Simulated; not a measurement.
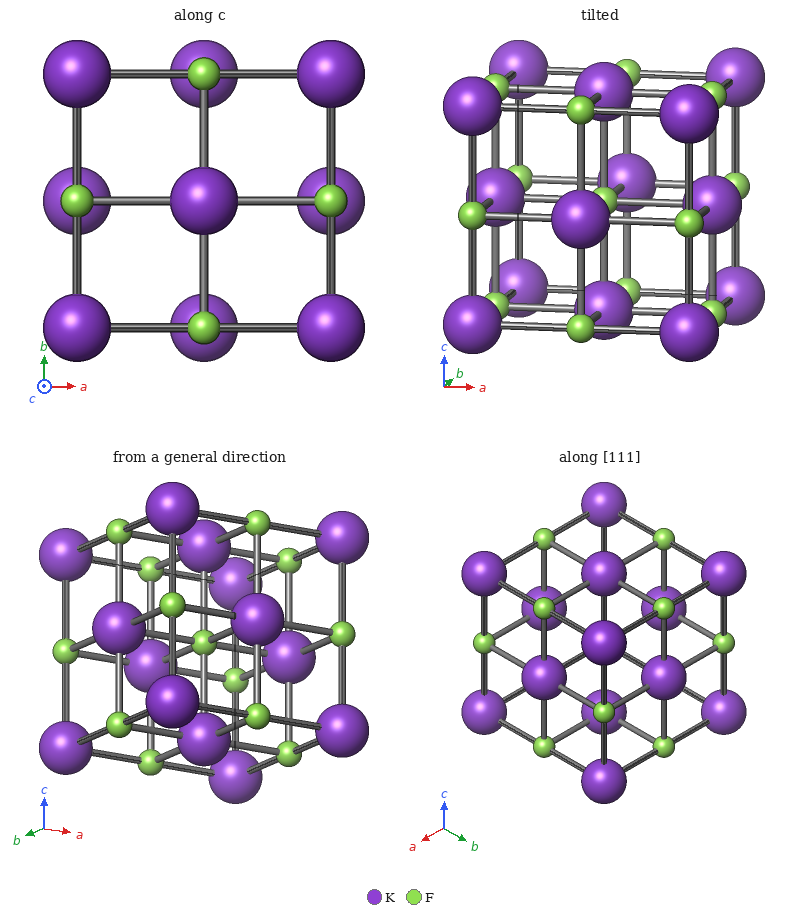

The image is a ball-and-stick drawing of a crystal, viewed along the c axis, slightly off an axis, from a general direction and along [111]. The parallelepiped is the conventional unit cell.

Question: What composition does the cell have?

Answer: KF. The cell holds 4 K, 4 F, counting shared atoms by their share.

Question: Name the space group.

Answer: Fm-3m (No. 225), with K on 4a and F on 4b.

Question: Name the structure type.

Answer: Rock salt (NaCl type).

Question: Give the coordination environment of F.

Answer: Each F has six K in an octahedral arrangement.

Question: What kind of network do the bonds form?

Answer: The bonds build a three-dimensional framework.

Starting structure: a structure as deposited in the Crystallography Open Database. The cell was then strained or its atoms displaced on purpose. A calculation with the program used it as input.

Cost: the PBE single point behind this (2 atoms in its input) needed 1.5 s of wall time on one thread (processor not recorded). The command was `dft run input.yaml --threads 1 --pin off --max-ram 1331MiB --backend cpu --events-out ev --progress --plain --runs-dir out`. The program was a development build.
